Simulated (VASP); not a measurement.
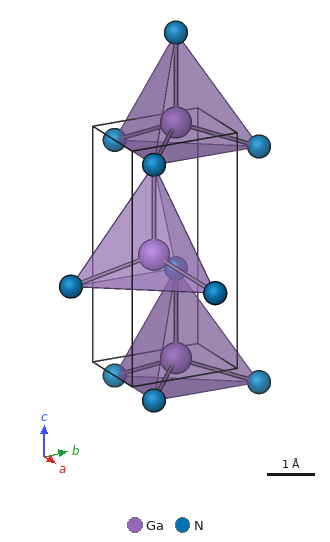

*The structure as given in the input (polyhedral view of the cell of the calculation, seen slightly off an axis; polyhedra are completed across the faces of the cell).*

GaN: geometry relaxation (part 1 of 2)

System: GaN (P6₃mc, 4 atoms in the cell).
Method: Kohn-Sham DFT of a periodic cell, PBEsol, VASP PAW PBE potentials, recommended, no spin polarisation (VASP 6.6.1).

The structure derives from a Materials Project entry.

### OSZICAR
```
N       E                     dE             d eps       ncg     rms          rms(c)
DAV:   1     0.290548045790E+03    0.29055E+03   -0.19585E+04   272   0.328E+03
DAV:   2     0.921687628581E+01   -0.28133E+03   -0.26756E+03   288   0.559E+02
DAV:   3    -0.284035764059E+02   -0.37620E+02   -0.37349E+02   312   0.163E+02
DAV:   4    -0.297432800341E+02   -0.13397E+01   -0.13371E+01   382   0.348E+01
DAV:   5    -0.297619243919E+02   -0.18644E-01   -0.18640E-01   288   0.342E+00    0.103E+01
RMM:   6    -0.257894696682E+02    0.39725E+01   -0.11451E+01   311   0.209E+01    0.340E+00
RMM:   7    -0.260093402873E+02   -0.21987E+00   -0.37331E+00   326   0.111E+01    0.252E+00
RMM:   8    -0.259650574354E+02    0.44283E-01   -0.25420E-01   307   0.422E+00    0.681E-01
RMM:   9    -0.259594616465E+02    0.55958E-02   -0.61076E-02   379   0.179E+00    0.455E-01
RMM:  10    -0.259593947288E+02    0.66918E-04   -0.67353E-02   318   0.137E+00    0.250E-01
RMM:  11    -0.259579485898E+02    0.14461E-02   -0.97640E-03   324   0.106E+00    0.429E-02
RMM:  12    -0.259581777695E+02   -0.22918E-03   -0.23349E-03   340   0.302E-01    0.451E-02
RMM:  13    -0.259581941707E+02   -0.16401E-04   -0.34872E-04   390   0.143E-01    0.411E-02
RMM:  14    -0.259581541852E+02    0.39986E-04   -0.18565E-04   316   0.774E-02    0.907E-03
RMM:  15    -0.259581561545E+02   -0.19694E-05   -0.32241E-05   346   0.415E-02    0.355E-03
RMM:  16    -0.259581572975E+02   -0.11430E-05   -0.10242E-05   325   0.195E-02    0.411E-03
RMM:  17    -0.259581571203E+02    0.17723E-06   -0.37777E-06   267   0.144E-02    0.224E-03
RMM:  18    -0.259581571528E+02   -0.32564E-07   -0.73577E-07   224   0.726E-03
   1 F= -.25958157E+02 E0= -.25958157E+02  d E =-.259582E+02
       N       E                     dE             d eps       ncg     rms          rms(c)
DAV:   1    -0.260046675887E+02   -0.46510E-01   -0.13348E+00   342   0.204E+01    0.140E+00
RMM:   2    -0.259694629625E+02    0.35205E-01   -0.13006E-01   297   0.427E+00    0.663E-01
RMM:   3    -0.259614572521E+02    0.80057E-02   -0.46714E-02   320   0.222E+00    0.144E-01
RMM:   4    -0.259620362983E+02   -0.57905E-03   -0.12392E-02   345   0.103E+00    0.110E-01
RMM:   5    -0.259616362238E+02    0.40007E-03   -0.23043E-03   347   0.440E-01    0.383E-02
RMM:   6    -0.259615835676E+02    0.52656E-04   -0.43881E-04   335   0.254E-01    0.154E-02
RMM:   7    -0.259615897287E+02   -0.61611E-05   -0.14989E-04   367   0.919E-02    0.707E-03
RMM:   8    -0.259615907072E+02   -0.97850E-06   -0.26748E-05   339   0.471E-02    0.712E-03
RMM:   9    -0.259615894129E+02    0.12943E-05   -0.58884E-06   343   0.225E-02    0.188E-03
RMM:  10    -0.259615894963E+02   -0.83372E-07   -0.22190E-06   252   0.942E-03    0.195E-04
RMM:  11    -0.259615895449E+02   -0.48605E-07   -0.47459E-07   208   0.604E-03
   2 F= -.25961590E+02 E0= -.25961590E+02  d E =-.343239E-02
       N       E                     dE             d eps       ncg     rms          rms(c)
DAV:   1    -0.259637753102E+02   -0.21858E-02   -0.59818E-02   372   0.442E+00    0.293E-01
RMM:   2    -0.259622271152E+02    0.15482E-02   -0.57088E-03   297   0.900E-01    0.140E-01
RMM:   3    -0.259618549971E+02    0.37212E-03   -0.20620E-03   318   0.483E-01    0.286E-02
RMM:   4    -0.259618832428E+02   -0.28246E-04   -0.57185E-04   340   0.220E-01    0.225E-02
RMM:   5    -0.259618660031E+02    0.17240E-04   -0.10958E-04   346   0.965E-02    0.898E-03
RMM:   6    -0.259618628506E+02    0.31525E-05   -0.21932E-05   334   0.585E-02    0.390E-03
RMM:   7    -0.259618630600E+02   -0.20943E-06   -0.75955E-06   355   0.217E-02    0.181E-03
RMM:   8    -0.259618630670E+02   -0.70595E-08   -0.13055E-06   277   0.119E-02    0.121E-03
RMM:   9    -0.259618630460E+02    0.21051E-07   -0.25225E-07   191   0.551E-03
   3 F= -.25961863E+02 E0= -.25961863E+02  d E =-.370589E-02
       N       E                     dE             d eps       ncg     rms          rms(c)
DAV:   1    -0.259682170451E+02   -0.63540E-02   -0.37804E-01   318   0.682E+00    0.497E-01
RMM:   2    -0.259645495650E+02    0.36675E-02   -0.19001E-02   313   0.170E+00    0.266E-01
RMM:   3    -0.259630851638E+02    0.14644E-02   -0.72978E-03   316   0.874E-01    0.521E-02
RMM:   4    -0.259632038291E+02   -0.11867E-03   -0.21553E-03   345   0.443E-01    0.321E-02
RMM:   5    -0.259632198922E+02   -0.16063E-04   -0.30702E-04   359   0.167E-01    0.115E-02
RMM:   6    -0.259632226938E+02   -0.28016E-05   -0.78705E-05   349   0.958E-02    0.694E-03
RMM:   7    -0.259632250503E+02   -0.23565E-05   -0.29510E-05   378   0.444E-02    0.414E-03
RMM:   8    -0.259632250914E+02   -0.41105E-07   -0.47292E-06   350   0.189E-02    0.142E-03
RMM:   9    -0.259632252610E+02   -0.16956E-06   -0.21226E-06   307   0.120E-02    0.126E-03
RMM:  10    -0.259632252145E+02    0.46471E-07   -0.58487E-07   236   0.768E-03
   4 F= -.25963225E+02 E0= -.25963225E+02  d E =-.136217E-02
       N       E                     dE             d eps       ncg     rms          rms(c)
DAV:   1    -0.259633446738E+02   -0.11941E-03   -0.73676E-03   348   0.948E-01    0.698E-02
RMM:   2    -0.259632730688E+02    0.71605E-04   -0.37035E-04   313   0.237E-01    0.372E-02
RMM:   3    -0.259632450224E+02    0.28046E-04   -0.14408E-04   314   0.122E-01    0.758E-03
RMM:   4    -0.259632470732E+02   -0.20508E-05   -0.41168E-05   347   0.616E-02    0.449E-03
RMM:   5    -0.259632473490E+02   -0.27576E-06   -0.60619E-06   359   0.238E-02    0.167E-03
RMM:   6    -0.259632473660E+02   -0.17086E-07   -0.16052E-06   311   0.137E-02    0.909E-04
RMM:   7    -0.259632473843E+02   -0.18228E-07   -0.49078E-07   219   0.646E-03
   5 F= -.25963247E+02 E0= -.25963247E+02  d E =-.138434E-02
```

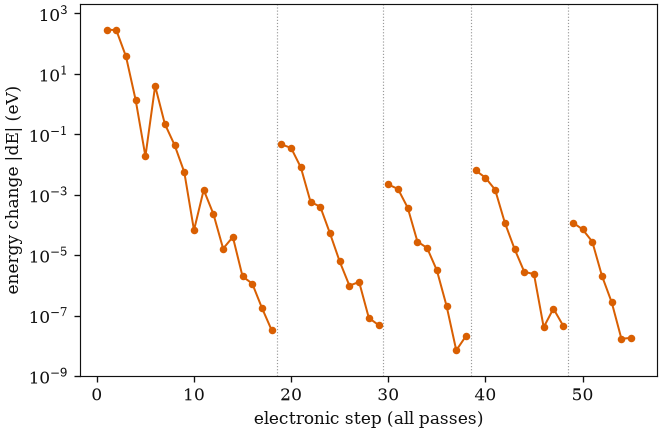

*Convergence of the self-consistent field: energy change |dE| against the electronic step. Each stretch between dotted lines is the SCF of one geometry step of a relaxation.*

The 5 ionic steps take 7 to 18 electronic steps each. The density is held fixed in the first few steps, and dE rises again when its update begins.

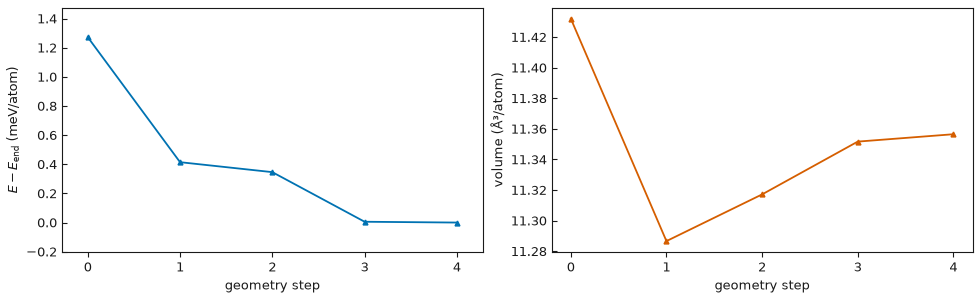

*Progress of the relaxation, step by step (steps are counted from 0).*

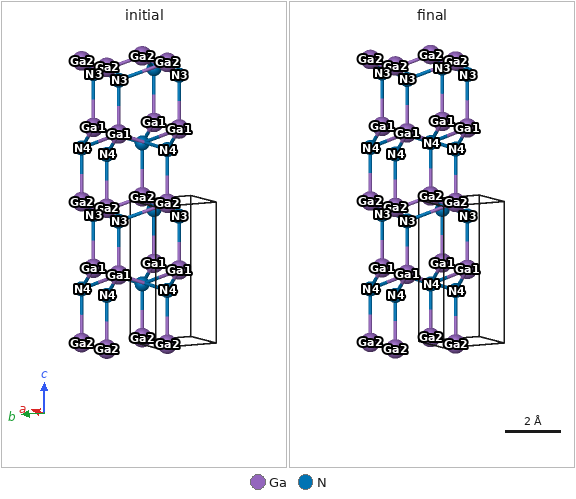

*Before (left) and after (right) the relaxation, at one scale (ball-and-stick view of the cell of the calculation, repeated 2 × 2 × 2, seen at an oblique angle).*

The energy falls by 1.3 meV per atom in 4 geometry steps. The largest force component goes from 0.14 to 0.0045 eV/Å. The largest moves relative to the cell, 0.010 Å, are those of Ga1, Ga2, N3 and N4. By element the largest moves are Ga 0.010 Å, N 0.010 Å. The drawn cell changes as follows: a = b 3.205 → 3.189 Å (−0.5 %), c 5.140 → 5.159 Å (+0.4 %); the volume changes by −0.7 %. Among the contacts that change: Ga1–N3 1.960 → 1.948 Å. The space group stays P6_3mc (No. 186). (Atoms are counted from 1 in the order of the input.)

### Parts of OUTCAR
```
EDIFF = 1E-7
   EDIFFG = -0.005
   ENCUT = 600
   GGA = PS
   IBRION = 2
   ISIF = 3
   ISMEAR = 0
   LASPH = True
   LREAL = False
   NELM = 60
   NSW = 40
   PREC = Accurate

 ion  position               nearest neighbor table
   1  0.667  0.333  0.499-   4 1.95   4 1.95   4 1.95   3 1.96
   2  0.333  0.667  0.999-   3 1.95   3 1.95   3 1.95   4 1.96
   3  0.667  0.333  0.881-   2 1.95   2 1.95   2 1.95   1 1.96
   4  0.333  0.667  0.381-   1 1.95   1 1.95   1 1.95   2 1.96

  LATTYP: Found a hexagonal cell.
 ALAT       =     3.2051936900
 C/A-ratio  =     1.6035843562

  Lattice vectors:

 A1 = (   3.2051936900,   0.0000000000,   0.0000000000)
 A2 = (  -1.6025968500,   2.7757791500,   0.0000000000)
 A3 = (   0.0000000000,   0.0000000000,   5.1397984600)

Analysis of symmetry for initial positions (statically):
=====================================================================
 Subroutine PRICEL returns:
 Original cell was already a primitive cell.

 Routine SETGRP: Setting up the symmetry group for a
 hexagonal supercell.

 Subroutine GETGRP returns: Found 12 space group operations
 (whereof  6 operations were pure point group operations)
 out of a pool of 24 trial point group operations.

The static configuration has the point symmetry C_3v.
 The point group associated with its full space group is C_6v.

Analysis of symmetry for dynamics (positions and initial velocities):
=====================================================================
 Subroutine PRICEL returns:
 Original cell was already a primitive cell.

 Routine SETGRP: Setting up the symmetry group for a
 hexagonal supercell.

 Subroutine GETGRP returns: Found 12 space group operations
 (whereof  6 operations were pure point group operations)
 out of a pool of 24 trial point group operations.

The dynamic configuration has the point symmetry C_3v.
 The point group associated with its full space group is C_6v.

 Subroutine INISYM returns: Found 12 space group operations
 (whereof  6 operations are pure point group operations),
 and found     1 'primitive' translations

----------------------------------------------------------------------------------------

                                     Primitive cell

  volume of cell :      45.7283

  direct lattice vectors                    reciprocal lattice vectors
     3.205193690  0.000000000  0.000000000     0.311993626  0.180129605  0.000000000
    -1.602596850  2.775779150  0.000000000     0.000000000  0.360259209  0.000000000
     0.000000000  0.000000000  5.139798460     0.000000000  0.000000000  0.194560158

  length of vectors
     3.205193690  3.205193684  5.139798460     0.360259208  0.360259209  0.194560158

  position of ions in fractional coordinates (direct lattice)
     0.666666670  0.333333330  0.499287000
     0.333333330  0.666666670  0.999287000
     0.666666670  0.333333330  0.880713000
     0.333333330  0.666666670  0.380713000

  ion indices of the primitive-cell ions
   primitive index   ion index
                 1           1
                 2           2
                 3           3
                 4           4

----------------------------------------------------------------------------------------

 KPOINTS: k-points

Automatic generation of k-mesh.
 Grid dimensions read from file:
 generate k-points for:    3    3    2

 Generating k-lattice:

  Cartesian coordinates                     Fractional coordinates (reciprocal lattice)
     0.103997875  0.060043202  0.000000000     0.333333333  0.000000000  0.000000000
     0.000000000  0.120086403  0.000000000     0.000000000  0.333333333  0.000000000
     0.000000000  0.000000000  0.097280079     0.000000000  0.000000000  0.500000000

  Length of vectors
     0.120086403  0.120086403  0.097280079

  Shift w.r.t. Gamma in fractional coordinates (k-lattice)
     0.000000000  0.000000000  0.000000000

 Subroutine IBZKPT returns following result:
 ===========================================

 Found      6 irreducible k-points:

 Following reciprocal coordinates:
            Coordinates               Weight
  0.000000  0.000000  0.000000      1.000000
  0.333333  0.000000  0.000000      6.000000
  0.333333  0.333333  0.000000      2.000000
  0.000000  0.000000  0.500000      1.000000
  0.333333  0.000000  0.500000      6.000000
  0.333333  0.333333  0.500000      2.000000
   k-points           NKPTS =      6   k-points in BZ     NKDIM =      6   number of bands    NBANDS=     22
   number of dos      NEDOS =    301   number of ions     NIONS =      4
   total plane-waves  NPLWV =  32928
   dimension x,y,z NGX =    28 NGY =   28 NGZ =   42
   dimension x,y,z NGXF=    56 NGYF=   56 NGZF=   84
   ions per type =               2   2
   NGX,Y,Z   is equivalent  to a cutoff of  14.52, 14.52, 13.58 a.u.
   NGXF,Y,Z  is equivalent  to a cutoff of  29.05, 29.05, 27.17 a.u.
 SYSTEM =  unknown system
   PREC   = accura    normal or accurate (medium, high low for compatibility)
   ISTART =      0    job   : 0-new  1-cont  2-samecut
   ICHARG =      2    charge: 1-file 2-atom 10-const
   ISPIN  =      1    spin polarized calculation?
   LNONCOLLINEAR =      F non collinear calculations
   LSORBIT =      F    spin-orbit coupling
   LASPH  =      T    aspherical Exc in radial PAW
   ENCUT  =  600.0 eV  44.10 Ry    6.64 a.u.   6.40  6.40 10.27*2*pi/ulx,y,z
   NELM   =     60;   NELMIN=  2; NELMDL= -5     # of ELM steps
   EDIFF  = 0.1E-06   stopping-criterion for ELM
   LREAL  =      F    real-space projection
   EDIFFG = -.5E-02   stopping-criterion for IOM
   NSW    =     40    number of steps for IOM
   IBRION =      2    ionic relax: 0-MD 1-quasi-New 2-CG
   NFREE  =      1    steps in history (QN), initial steepest desc. (CG)
   ISIF   =      3    stress and relaxation
   ISYM   =      2    0-nonsym 1-usesym 2-fastsym
   POTIM  = 0.5000    time-step for ionic-motion
   TEBEG  =    0.0;   TEEND  =   0.0 temperature during run
   PSTRESS=    0.0 pullay stress
   NELECT =      36.0000    total number of electrons
   NUPDOWN=      -1.0000    fix difference up-down
   EMIN   =  10.00;   EMAX   =-10.00  energy-range for DOS
   EFERMI =   0.00;   METHOD = LEGACY
   ISMEAR =     0;   SIGMA  =   0.02  broadening in eV -4-tet -1-fermi 0-gaus
   EFERMI_NEDOS =   21; number of points for ismear=-14 and -15
   IALGO  =     68    algorithm
   IMIX   =      4    mixing-type and parameters
     AMIX     =   0.40;   BMIX     =  1.00
     AMIX_MAG =   1.60;   BMIX_MAG =  1.00
  volume/ion in A,a.u.               =      11.43        77.15
  Fermi-wavevector in a.u.,A,eV,Ry     =   1.511636  2.856578 31.089905  2.285044
  Thomas-Fermi vector in A             =   2.621667
   LORBIT       =      0    0 simple, 1 ext, 2 COOP (PROOUT), +10 PAW based schemes
   GGA     = PS    functional components
   LHFCALC =     F    Hartree Fock is set to
   AEXX    =    0.0000 exact exchange contribution
   IVDW    =     0    specifies the selected vdW correction
   LEPSILON=     F    determine dielectric tensor
   LRPA    =     F    only Hartree local field effects (RPA)
 conjugate gradient relaxation of ions
 non-spin polarized calculation
 RMM-DIIS sequential band-by-band and
 Gauss-broadening in eV      SIGMA  =   0.02
  energy-cutoff  :      600.00
  volume of cell :       45.73
 maximum number of plane-waves:      1545
 NGX is ok and might be reduce to    28
   NGX = 13   NGY = 13   NGZ = 21

--------------------------------------- Ionic step        1  -------------------------------------------

 number of electron      35.9999999 magnetization

 Free energy of the ion-electron system (eV)
  ---------------------------------------------------
  ext. energy  EPLUGINS =         0.00000000
  ---------------------------------------------------
  free energy    TOTEN  =       -25.95815715 eV

  energy without entropy =      -25.95815715  energy(sigma->0) =      -25.95815715

------------------------ aborting loop because EDIFF is reached ----------------------------------------

  FORCE on cell =-STRESS in cart. coord.  units (eV):
  Direction    XX          YY          ZZ          XY          YZ          ZX
  --------------------------------------------------------------------------------------
  -------------------------------------------------------------------------------------
  Total       -0.4788594     -0.4788594     -0.1010241      0.0000000      0.0000000      0.0000000
  in kB      -16.7777338    -16.7777337     -3.5395695      0.0000000      0.0000000      0.0000000
  external PRESSURE =     -12.3650123 kB  Pullay stress =       0.0000000 kB

 VOLUME and BASIS-vectors are now :
 -----------------------------------------------------------------------------
  energy-cutoff  :      600.00
  volume of cell :       45.73
      direct lattice vectors                 reciprocal lattice vectors
     3.205193690  0.000000000  0.000000000     0.311993626  0.180129605  0.000000000
    -1.602596850  2.775779150  0.000000000     0.000000000  0.360259209  0.000000000
     0.000000000  0.000000000  5.139798460     0.000000000  0.000000000  0.194560158

 POSITION                                       TOTAL-FORCE (eV/Angst)
 -----------------------------------------------------------------------------------
      1.60260      0.92526      2.56623         0.000000     -0.000000      0.136931
     -0.00000      1.85052      5.13613        -0.000000      0.000000      0.136931
      1.60260      0.92526      4.52669        -0.000000     -0.000000     -0.136931
     -0.00000      1.85052      1.95679        -0.000000      0.000000     -0.136931
 -----------------------------------------------------------------------------------
    total drift:                               -0.000010      0.000006     -0.000078

  FREE ENERGIE OF THE ION-ELECTRON SYSTEM (eV)
  ---------------------------------------------------
  free  energy   TOTEN  =       -25.9581571528 eV
```

Time and hardware: the PBEsol cell relaxation behind this (4 atoms in its input) took 27 s (wall time) on one MPI rank of Intel Xeon 6975P-C (Granite Rapids). Launch command: `mpirun -np 1 vasp_std > vasp.out`. The host was shared with other jobs.
